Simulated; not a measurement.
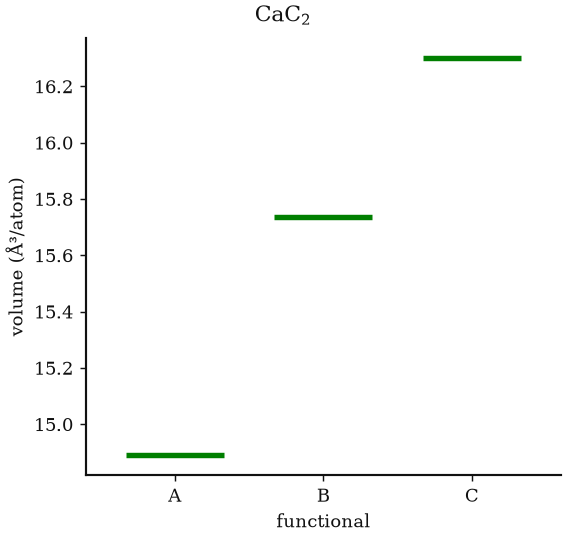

The figure shows the volume by functional for CaC₂, space group C2/c (No. 15). The labels are replaced by letters. In alphabetical order the cases are: LDA; PBE; PBE+D3(BJ).

Cell as given: a = 3.900 Å, b = 3.900 Å, c = 7.384 Å, α = 104.58°, β = 104.58°, γ = 64.51°; 6 atoms.

How it was computed, with an electronic-structure code: volume and cell lengths of one structure relaxed by several density functionals; plane waves with PAW datasets, Γ-centred k mesh. All runs: no spin polarisation.

- occupations: Gaussian
- smearing width: 0.02 eV

The space group named is that of the starting cell.

### Which letter stands for which functional?

A: LDA (14.9 Å³/atom); B: PBE+D3(BJ) (15.7 Å³/atom); C: PBE (16.3 Å³/atom).

Time and hardware: 3 of the runs behind this (inputs of 6 atoms) took 77 s to 1.9 min of wall time each, on one thread of Arm Neoverse V1. The hosts were shared, and the program was a development build.
